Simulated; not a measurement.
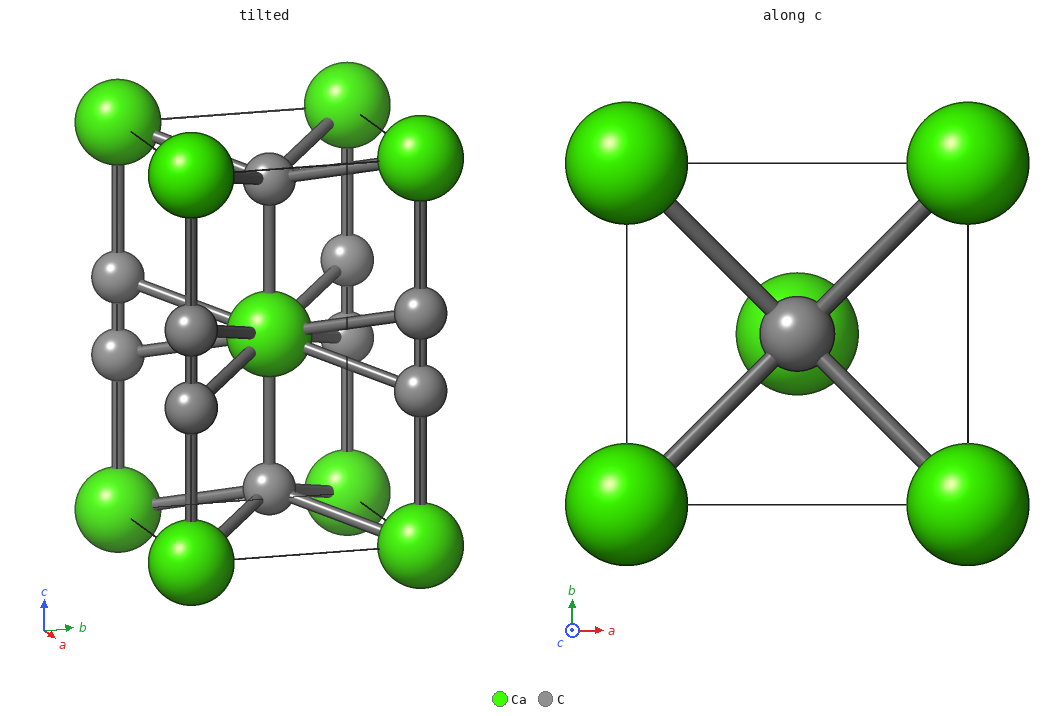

A ball-and-stick picture of a crystal structure, seen slightly off an axis and along the c axis. The box is the conventional unit cell; atoms on or close to its faces, edges and corners are drawn wherever they repeat.

- Chemical formula CaC₂.
- Space group I4/mmm (No. 139), lattice body-centred tetragonal.
- There are 6 atoms in the cell: 2 Ca, 4 C.
- Ca is coordinated by ten C. Around each C lie five Ca and one C.
- The bonds build a three-dimensional framework.

Origin of the cell: a structure listed in the Materials Project. The cell was then strained or its atoms displaced on purpose. The program was used for an electronic-structure calculation on it.

At this level of theory the cell isn't at rest (compressed, at 7 GPa), so its distances can differ from those at equilibrium, the more so the softer the solid.

The HSE06 single point behind this (3 atoms in its input) needed 50 s of wall time on 4 threads of Arm Neoverse N1, with a peak memory of 1.1 GiB. The host was shared with other jobs. The program was a development build.
